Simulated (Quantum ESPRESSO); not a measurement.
## Fields calculation, with input and output: Sn

The run: fields calculation of Sn (2 atoms in the cell). Method and program: Kohn-Sham DFT of a periodic cell, PBE with D3(BJ), PseudoDojo 0.4.1 SR PBEsol standard, no spin polarisation (Quantum ESPRESSO 7.5).

The structure derives from an entry of the Crystallography Open Database.

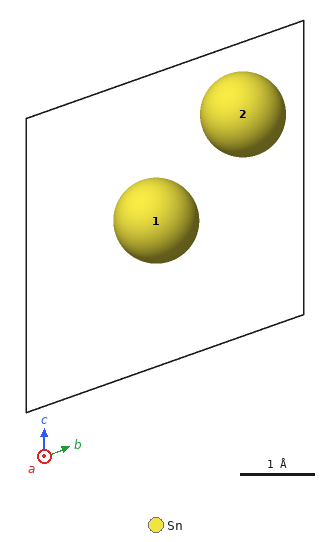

Fig. 1: The input geometry (ball-and-stick view of the cell of the calculation, along the a axis; atoms are numbered from 1 in the order of the input). An atom can appear more than once, as a periodic image. Near neighbours in the periodic cell (some may lie outside the picture): Sn has 3 Sn at 2.57 to 2.84 Å.

### The input
```
&CONTROL
  calculation = 'scf'
  prefix = 'pwscf'
  outdir = './tmp'
  pseudo_dir = './pseudo'
  tprnfor = .true.
  tstress = .true.
  disk_io = 'low'
/
&SYSTEM
  ibrav = 0
  nat = 2
  ntyp = 1
  ecutwfc = 72
  nbnd = 21
  input_dft = 'pbe'
  occupations = 'smearing'
  smearing = 'fd'
  degauss = 0.01469973
  vdw_corr = 'grimme-d3'
  dftd3_version = 4
/
&ELECTRONS
  conv_thr = 4d-10
  electron_maxstep = 120
  mixing_beta = 0.5
  mixing_mode = 'local-TF'
/
ATOMIC_SPECIES
Sn   118.7100 Sn.upf
CELL_PARAMETERS angstrom
   0.0000000000    3.2456000000    3.2456000000
   3.2456000000    0.0000000000    3.2456000000
   3.2456000000    3.2456000000    0.0000000000
ATOMIC_POSITIONS crystal
Sn     0.4607398400    0.4685931900    0.4965269100
Sn     0.7892601600    0.7814068100    0.7534730900
K_POINTS automatic
7 7 7 0 0 0
```

### File pp_density.in
```
&INPUTPP
  prefix = 'pwscf'
  outdir = './tmp'
  filplot = 'density.dat'
  plot_num = 0
/
&PLOT
  nfile = 1
  filepp(1) = 'density.dat'
  iflag = 3
  output_format = 6
  fileout = 'density.cube'
/
```

### File pp_potential.in
```
&INPUTPP
  prefix = 'pwscf'
  outdir = './tmp'
  filplot = 'potential.dat'
  plot_num = 11
/
&PLOT
  nfile = 1
  filepp(1) = 'potential.dat'
  iflag = 3
  output_format = 6
  fileout = 'potential.cube'
/
```

### File pp_elf.in
```
&INPUTPP
  prefix = 'pwscf'
  outdir = './tmp'
  filplot = 'elf.dat'
  plot_num = 8
/
&PLOT
  nfile = 1
  filepp(1) = 'elf.dat'
  iflag = 3
  output_format = 6
  fileout = 'elf.cube'
/
```

### File pp_potential_ks.in
```
&INPUTPP
  prefix = 'pwscf'
  outdir = './tmp'
  filplot = 'potential_ks.dat'
  plot_num = 1
/
&PLOT
  nfile = 1
  filepp(1) = 'potential_ks.dat'
  iflag = 3
  output_format = 6
  fileout = 'potential_ks.cube'
/
```

Command:
```bash
OMP_NUM_THREADS=1 pw.x -in pw.in > pw.out
OMP_NUM_THREADS=1 pp.x -in pp_density.in > pp_density.out
OMP_NUM_THREADS=1 pp.x -in pp_potential.in > pp_potential.out
OMP_NUM_THREADS=1 pp.x -in pp_elf.in > pp_elf.out
OMP_NUM_THREADS=1 pp.x -in pp_potential_ks.in > pp_potential_ks.out
```

### Output
```
This program is part of the open-source Quantum ESPRESSO suite
     for quantum simulation of materials; please cite
         "P. Giannozzi et al., J. Phys.:Condens. Matter 21 395502 (2009);
         "P. Giannozzi et al., J. Phys.:Condens. Matter 29 465901 (2017);
         "P. Giannozzi et al., J. Chem. Phys. 152 154105 (2020);
          URL
     in publications or presentations arising from this work. More details at

     IMPORTANT: XC functional enforced from input :
     Exchange-correlation= PBE
                           (   1   4   3   4   0   0   0)
     Any further DFT definition will be discarded
     Please, verify this is what you really want

     Message from routine setup:
     using ibrav=0 with symmetry is DISCOURAGED, use correct ibrav instead

     G-vector sticks info
     --------------------
     sticks:   dense  smooth     PW     G-vecs:    dense   smooth      PW
     Sum        1495    1495    433                38157    38157    5961

     Using Slab Decomposition

     bravais-lattice index     =            0
     lattice parameter (alat)  =       8.6738  a.u.
     unit-cell volume          =     461.4361 (a.u.)^3
     number of atoms/cell      =            2
     number of atomic types    =            1
     number of electrons       =        28.00
     number of Kohn-Sham states=           21
     kinetic-energy cutoff     =      72.0000  Ry
     charge density cutoff     =     288.0000  Ry
     scf convergence threshold =      4.0E-10
     mixing beta               =       0.5000
     number of iterations used =            8  local-TF  mixing
     Exchange-correlation= PBE
                           (   1   4   3   4   0   0   0)

     celldm(1)=   8.673789  celldm(2)=   0.000000  celldm(3)=   0.000000
     celldm(4)=   0.000000  celldm(5)=   0.000000  celldm(6)=   0.000000

     crystal axes: (cart. coord. in units of alat)
               a(1) = (   0.000000   0.707107   0.707107 )
               a(2) = (   0.707107   0.000000   0.707107 )
               a(3) = (   0.707107   0.707107   0.000000 )

     reciprocal axes: (cart. coord. in units 2 pi/alat)
               b(1) = ( -0.707107  0.707107  0.707107 )
               b(2) = (  0.707107 -0.707107  0.707107 )
               b(3) = (  0.707107  0.707107 -0.707107 )

     PseudoPot. # 1 for Sn read from file:
     Sn.upf
     Pseudo is Norm-conserving + core correction, Zval = 14.0
     Generated using ONCVPSP code by D. R. Hamann
     Using radial grid of 1628 points,  6 beta functions with:
                l(1) =   0
                l(2) =   0
                l(3) =   1
                l(4) =   1
                l(5) =   2
                l(6) =   2

     atomic species   valence    mass     pseudopotential
     Sn               14.00   118.71000     Sn( 1.00)

      2 Sym. Ops., with inversion, found ( 1 have fractional translation)

   Cartesian axes

     site n.     atom                  positions (alat units)
         1        Sn     tau(   1) = (   0.6824430   0.6768898   0.6571377  )
         2        Sn     tau(   2) = (   1.0853240   1.0908771   1.1106293  )

     --------------------------------------------
     DFT-D3 Dispersion Correction (3-body terms):
     --------------------------------------------
       Reference C6 values for interpolation:

         atom   Coordination number   C6
         Sn         0.000          1255.14
         Sn         0.951          1084.09
         Sn         1.950          1010.83
         Sn         2.926           818.29
         Sn         3.912           672.20

       Values used:

         atom   Coordination number  R0_AB[au]  C6      C8
         Sn         3.630            3.957    694.17  87126.15
         Sn         3.630            3.957    694.17  87126.15

         Molecular C6 ( Ry / a.u.^6 ) =      2776.68

     number of k points=   172  Fermi-Dirac smearing, width (Ry)=  0.0147

     Number of k-points >= 100: set verbosity='high' to print them.

     Dense  grid:    38157 G-vectors     FFT dimensions: (  48,  48,  48)

     Initial potential from superposition of free atoms

     starting charge      27.9972, renormalised to      28.0000
     Starting wfcs are   18 randomized atomic wfcs +    3 random wfcs

     Self-consistent Calculation

     iteration #  1     ecut=    72.00 Ry     beta= 0.50
     Davidson diagonalization with overlap
     ethr =  1.00E-02,  avg # of iterations =  6.3

     Threshold (ethr) on eigenvalues was too large:
     Diagonalizing with lowered threshold

     Davidson diagonalization with overlap
     ethr =  6.87E-05,  avg # of iterations =  5.2

     total energy              =    -315.30367600 Ry
     estimated scf accuracy    <       0.02035895 Ry

     iteration #  2     ecut=    72.00 Ry     beta= 0.50
     Davidson diagonalization with overlap
     ethr =  7.27E-05,  avg # of iterations =  1.0

     total energy              =    -315.30208204 Ry
     estimated scf accuracy    <       0.00885085 Ry

     iteration #  3     ecut=    72.00 Ry     beta= 0.50
     Davidson diagonalization with overlap
     ethr =  3.16E-05,  avg # of iterations =  1.1

     total energy              =    -315.30259948 Ry
     estimated scf accuracy    <       0.00016824 Ry

     iteration #  4     ecut=    72.00 Ry     beta= 0.50
     Davidson diagonalization with overlap
     ethr =  6.01E-07,  avg # of iterations =  4.2

     total energy              =    -315.30263799 Ry
     estimated scf accuracy    <       0.00003714 Ry

     iteration #  5     ecut=    72.00 Ry     beta= 0.50
     Davidson diagonalization with overlap
     ethr =  1.33E-07,  avg # of iterations =  2.0

     total energy              =    -315.30263873 Ry
     estimated scf accuracy    <       0.00000294 Ry

     iteration #  6     ecut=    72.00 Ry     beta= 0.50
     Davidson diagonalization with overlap
     ethr =  1.05E-08,  avg # of iterations =  2.0

     total energy              =    -315.30263930 Ry
     estimated scf accuracy    <       0.00000015 Ry

     iteration #  7     ecut=    72.00 Ry     beta= 0.50
     Davidson diagonalization with overlap
     ethr =  5.37E-10,  avg # of iterations =  2.0

     total energy              =    -315.30263932 Ry
     estimated scf accuracy    <       0.00000004 Ry

     iteration #  8     ecut=    72.00 Ry     beta= 0.50
     Davidson diagonalization with overlap
     ethr =  1.34E-10,  avg # of iterations =  2.0

     total energy              =    -315.30263932 Ry
     estimated scf accuracy    <       0.00000001 Ry

     iteration #  9     ecut=    72.00 Ry     beta= 0.50
     Davidson diagonalization with overlap
     ethr =  4.27E-11,  avg # of iterations =  2.0

     total energy              =    -315.30263932 Ry
     estimated scf accuracy    <          8.7E-10 Ry

     iteration # 10     ecut=    72.00 Ry     beta= 0.50
     Davidson diagonalization with overlap
     ethr =  3.10E-12,  avg # of iterations =  2.0

     End of self-consistent calculation

     Number of k-points >= 100: set verbosity='high' to print the bands.

     the Fermi energy is     8.2199 ev

!    total energy              =    -315.30263932 Ry
     estimated scf accuracy    <          8.8E-11 Ry
     smearing contrib. (-TS)   =      -0.00656373 Ry
     internal energy E=F+TS    =    -315.29607559 Ry

     The total energy is F=E-TS. E is the sum of the following terms:
     one-electron contribution =    -144.48560352 Ry
     hartree contribution      =      88.31798683 Ry
     xc contribution           =     -88.13118936 Ry
     ewald contribution        =    -170.95225394 Ry
     DFT-D3 Dispersion         =      -0.04501559 Ry

     convergence has been achieved in  10 iterations

     Forces acting on atoms (cartesian axes, Ry/au):

     atom    1 type  1   force =    -0.01260156    0.02145685    0.08736086
     atom    2 type  1   force =     0.01260156   -0.02145685   -0.08736086

     Total force =     0.128461     Total SCF correction =     0.000076

     Computing stress (Cartesian axis) and pressure

          total   stress  (Ry/bohr**3)                   (kbar)     P=       58.80
   0.00052989  -0.00060421  -0.00022857           77.95      -88.88      -33.62
  -0.00060421   0.00046166  -0.00008501          -88.88       67.91      -12.51
  -0.00022857  -0.00008501   0.00020765          -33.62      -12.51       30.55

=------------------------------------------------------------------------------=
   JOB DONE.
=------------------------------------------------------------------------------=
```

### File pp_density.out
```
This program is part of the open-source Quantum ESPRESSO suite
     for quantum simulation of materials; please cite
         "P. Giannozzi et al., J. Phys.:Condens. Matter 21 395502 (2009);
         "P. Giannozzi et al., J. Phys.:Condens. Matter 29 465901 (2017);
         "P. Giannozzi et al., J. Chem. Phys. 152 154105 (2020);
          URL
     in publications or presentations arising from this work. More details at

     ./tmp/pwscf.save/

     IMPORTANT: XC functional enforced from input :
     Exchange-correlation= PBE
                           (   1   4   3   4   0   0   0)
     Any further DFT definition will be discarded
     Please, verify this is what you really want

     G-vector sticks info
     --------------------
     sticks:   dense  smooth     PW     G-vecs:    dense   smooth      PW
     Sum        1495    1495    433                38157    38157    5961

     Using Slab Decomposition

     Calling punch_plot, plot_num =   0
     Writing data to file  density.dat
     Reading data from file  density.dat

     Writing data to be plotted to file density.cube
     Plot Type: 3D                     Output format: Gaussian cube

=------------------------------------------------------------------------------=
   JOB DONE.
=------------------------------------------------------------------------------=
```

### File pp_potential.out
```
This program is part of the open-source Quantum ESPRESSO suite
     for quantum simulation of materials; please cite
         "P. Giannozzi et al., J. Phys.:Condens. Matter 21 395502 (2009);
         "P. Giannozzi et al., J. Phys.:Condens. Matter 29 465901 (2017);
         "P. Giannozzi et al., J. Chem. Phys. 152 154105 (2020);
          URL
     in publications or presentations arising from this work. More details at

     ./tmp/pwscf.save/

     IMPORTANT: XC functional enforced from input :
     Exchange-correlation= PBE
                           (   1   4   3   4   0   0   0)
     Any further DFT definition will be discarded
     Please, verify this is what you really want

     G-vector sticks info
     --------------------
     sticks:   dense  smooth     PW     G-vecs:    dense   smooth      PW
     Sum        1495    1495    433                38157    38157    5961

     Using Slab Decomposition

     Calling punch_plot, plot_num =  11
     Writing data to file  potential.dat
     Reading data from file  potential.dat

     Writing data to be plotted to file potential.cube
     Plot Type: 3D                     Output format: Gaussian cube

=------------------------------------------------------------------------------=
   JOB DONE.
=------------------------------------------------------------------------------=
```

### File pp_potential_ks.out
```
This program is part of the open-source Quantum ESPRESSO suite
     for quantum simulation of materials; please cite
         "P. Giannozzi et al., J. Phys.:Condens. Matter 21 395502 (2009);
         "P. Giannozzi et al., J. Phys.:Condens. Matter 29 465901 (2017);
         "P. Giannozzi et al., J. Chem. Phys. 152 154105 (2020);
          URL
     in publications or presentations arising from this work. More details at

     ./tmp/pwscf.save/

     IMPORTANT: XC functional enforced from input :
     Exchange-correlation= PBE
                           (   1   4   3   4   0   0   0)
     Any further DFT definition will be discarded
     Please, verify this is what you really want

     G-vector sticks info
     --------------------
     sticks:   dense  smooth     PW     G-vecs:    dense   smooth      PW
     Sum        1495    1495    433                38157    38157    5961

     Using Slab Decomposition

     Calling punch_plot, plot_num =   1
     Writing data to file  potential_ks.dat
     Reading data from file  potential_ks.dat

     Writing data to be plotted to file potential_ks.cube
     Plot Type: 3D                     Output format: Gaussian cube

=------------------------------------------------------------------------------=
   JOB DONE.
=------------------------------------------------------------------------------=
```

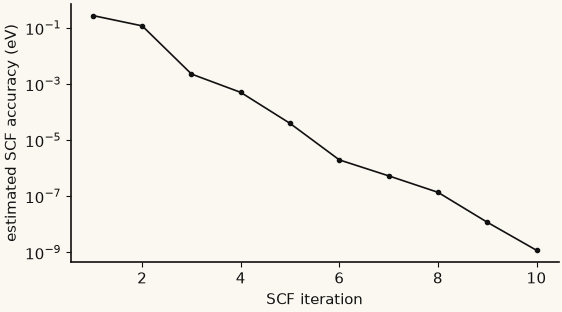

Fig. 2: Convergence of the self-consistent field: estimated SCF accuracy against the iteration. The field takes 10 iterations in all.

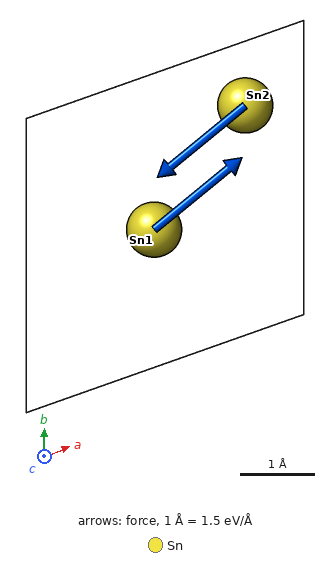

Fig. 3: Forces on the atoms as blue arrows (ball-and-stick view of the cell of the calculation, along the c axis; atoms are numbered from 1 in the order of the input). The largest act on Sn1, Sn2 (2.34 eV/Å). The geometry is not a stationary point of this energy.

### Key numbers

| quantity | value |
| --- | --- |
| outcome | converged |
| space group (tolerance 0.01 Å) | P-1 (2) |
| electrons treated | 28 |
| free energy | −4289.9110 eV |
| gap on the k-point mesh | none (metallic) |
| pressure | 5.88 GPa |
| largest force (length of the vector) | 2.335 eV/Å |
| hardware | 1 thread of Intel Xeon (Sapphire Rapids), 16 GiB of memory available, shared host |
| wall time | 4.2 min |
| peak memory | 0.32 GiB |

Settings noted for this run: mixing_mode set to local-TF. Further notes kept with the run: potentials made for another functional. Points of doubt noted for this run: potentials made for another functional.
